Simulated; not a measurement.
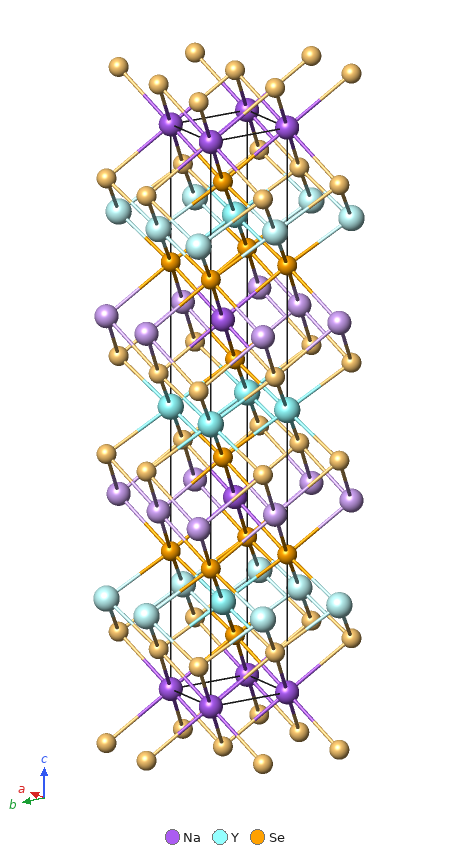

The structure above is drawn in ball-and-stick style and viewed from a general direction. Lines trace the edges of the conventional unit cell. Neighbours across the faces are drawn wherever a bond reaches them, in fainter colours.

Question: What is the formula unit?

Answer: NaYSe2. The cell holds 3 Na, 3 Y, 6 Se, counting shared atoms by their share.

Question: State the lattice type.

Answer: Rhombohedral (trigonal R) lattice; the crystal system is trigonal.

Question: What does the coordination shell of Y look like?

Answer: Six Se in an octahedral arrangement.

Origin of the cell: a structure listed in the Materials Project. The cell was then strained or its atoms displaced on purpose. It went into a calculation with the program.

Cost: the PBE single point behind this (4 atoms in its input) needed 4.1 s of wall time on one thread (processor not recorded). The program was a development build.
